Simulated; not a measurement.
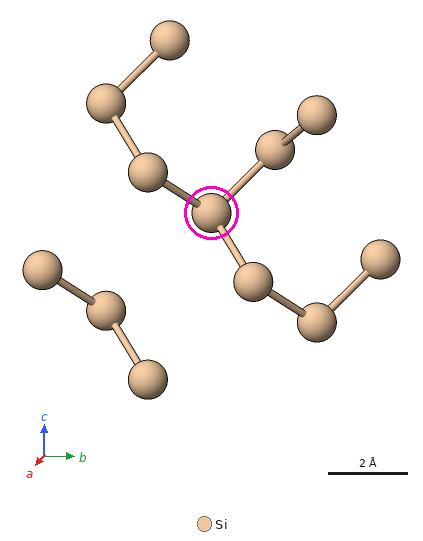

Perfect Si. The picture is a ball-and-stick view of the atoms within 4.6 Å of one point, in a slice 3.4 Å thick across the line of sight, seen slightly off an axis.

Level of theory: DFT PBE, scalar-relativistic, plane waves, PAW. (plane-wave cutoff 420 eV; k-point mesh 1 × 1 × 1; occupations gaussian; smearing width 0.01 eV; no spin polarisation) The cell is small and the k-mesh coarse, so the numbers are rough. The axes drawn are those of the host's conventional cell.

A silicon atom is replaced by hafnium at the ringed place, in charge state 0. The supercell has 40 sites, and the atoms are relaxed at the host's cell.

Predict the relaxed surroundings of the defect.

In the host the Si atom has 4 Si at 2.37 Å; the Hf atom ends with 4 Si at 2.57 Å. Of the host's atoms, a silicon atom moves furthest from its site, by 0.20 Å. Relaxing the atoms from the host's sites lowers the energy by 1.18 eV. At a tolerance of 0.02 Å the relaxed supercell has space group I-4.

The relaxed defect, seen from the same direction:

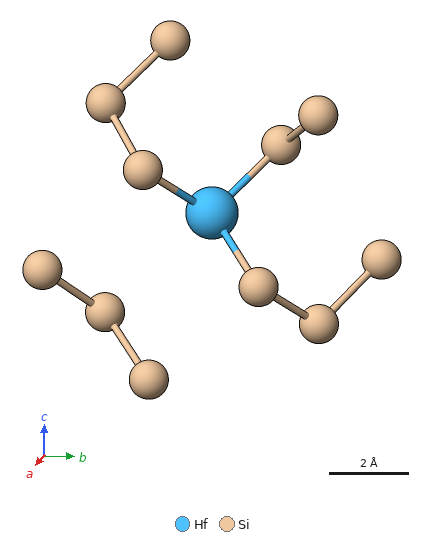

Wall times with 40 atoms in the input, where recorded: PBE single point, 2.4 s on 4 threads of Arm Neoverse V2; PBE relaxation, 24 s on 4 threads of Arm Neoverse N1. The times give a sense of scale, and aren't a controlled comparison. The machines were shared with other jobs. The program was a development build.
